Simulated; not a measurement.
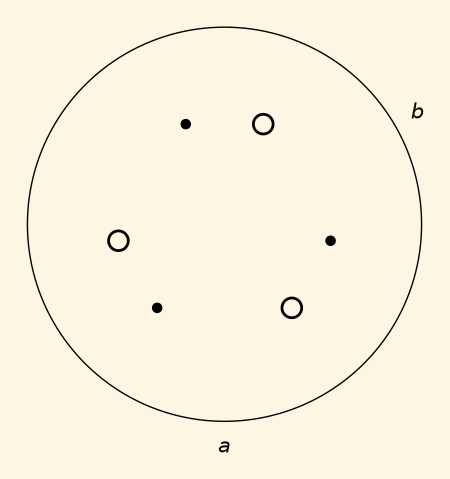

Stereographic projection: filled dots lie in the upper hemisphere, open rings in the lower. The c axis points at the viewer. The poles are all faces of one general form. Computed from the symmetry operations of a computed or model structure of composition BeF2.

**Which point group is this?**

32 (D3), order 6, trigonal system: one threefold axis, three twofold axes.

**Which physical properties does it allow?**

It is not centrosymmetric; not polar, but piezoelectricity is allowed; it has proper rotations alone, so the crystal is chiral.

Run time: the run behind this (9 atoms in its input) took 3 s of wall time on 2 threads of Arm Neoverse V1, with a peak memory of 0.31 GiB. The host was shared with other jobs. The program was a development build.
